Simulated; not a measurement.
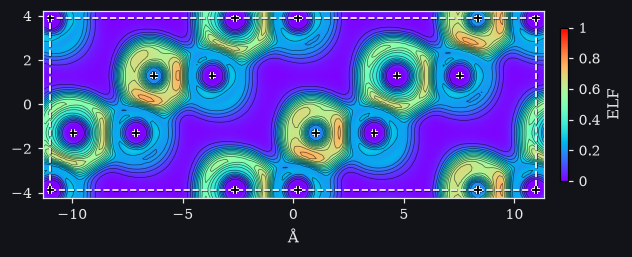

The ELF on a plane through atoms (crosses mark nuclei in the plane).

The calculation used DFT r2SCAN, scalar-relativistic, plane waves, PAW.

Candidates:
A. Fe₉Co₇, a = 5.67 Å, b = 5.67 Å, c = 5.67 Å, α = 90.00°, β = 90.00°, γ = 90.00°. Space group Pm-3m; a cell that goes back to a database of computed crystals (as listed there, or changed since), not necessarily the ambient phase; spin-polarised.
B. In₂SbAs, a = 4.48 Å, b = 4.48 Å, c = 21.98 Å, α = 90.00°, β = 90.00°, γ = 120.00°. Space group R3m; a cell that goes back to a database of computed crystals (as listed there, or changed since), not necessarily the ambient phase.
C. TaRu, a = 3.04 Å, b = 3.04 Å, c = 3.39 Å, α = 90.00°, β = 90.86°, γ = 90.00°. Space group P2/m; computed without spin polarisation.

Which candidate gave the map?

Candidate B: In₂SbAs on the (110) plane of the conventional cell, which holds In, Sb and As. In–As (2.65 Å): the ELF peaks at about 0.75 between the atoms. In–Sb (2.79 Å): the ELF peaks at about 0.65 between the atoms.

Of two of the runs behind this (inputs of 2 to 16 atoms), the shorter took 3.8 min of wall time and the longer 4.5 min, on 1 to 4 threads of Intel Xeon at 2.5 GHz (Skylake/Cascade Lake). Among them: r2SCAN single point, 4.5 min on one thread. The hosts were shared, so the times are rough. The program was a development build.
